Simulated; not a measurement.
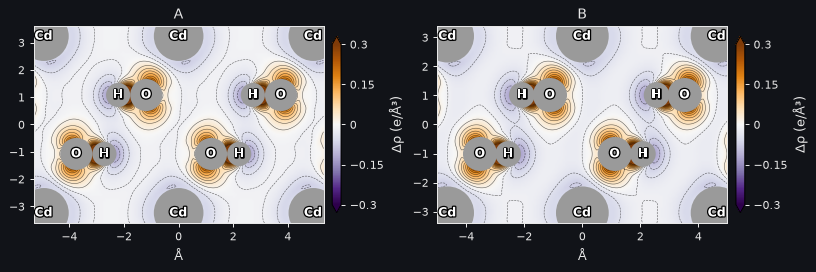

CdH$_{2}$O$_{2}$: deformation density on the (110) plane of the conventional cell at two volumes, with the same fractional coordinates and one colour scale. Grey discs cover the cores.

Space group P-3m1. The cell comes from a database of computed structures, not from a measurement.

Theory: DFT PBE, scalar-relativistic, plane waves, PAW.

Q: How do the two volumes compare, and how does the bonding charge respond?

A: A is the larger cell: A has 120 % of the volume of B. From B to A, Cd–O goes from 2.32 to 2.46 Å, and Δρ at its midpoint from −0.007 to −0.006 e/Å³. The pressure is 4 GPa in B and −11 GPa in A. Bader charges in B: Cd +1.29, H +0.55 and O −1.20 e; in A: Cd +1.28, H +0.53 and O −1.17 e. The rearranged charge is 0.21 e an atom in B and 0.22 e in A. The scaled cell isn't relaxed: forces reach 2.1 eV/Å.

Timing: of two timed runs behind this (inputs of 5 atoms), the shorter needed 57 s of wall time and the longer 78 s, on 2 threads of AMD EPYC (Zen 3). The hosts were shared, and the program was a development build.
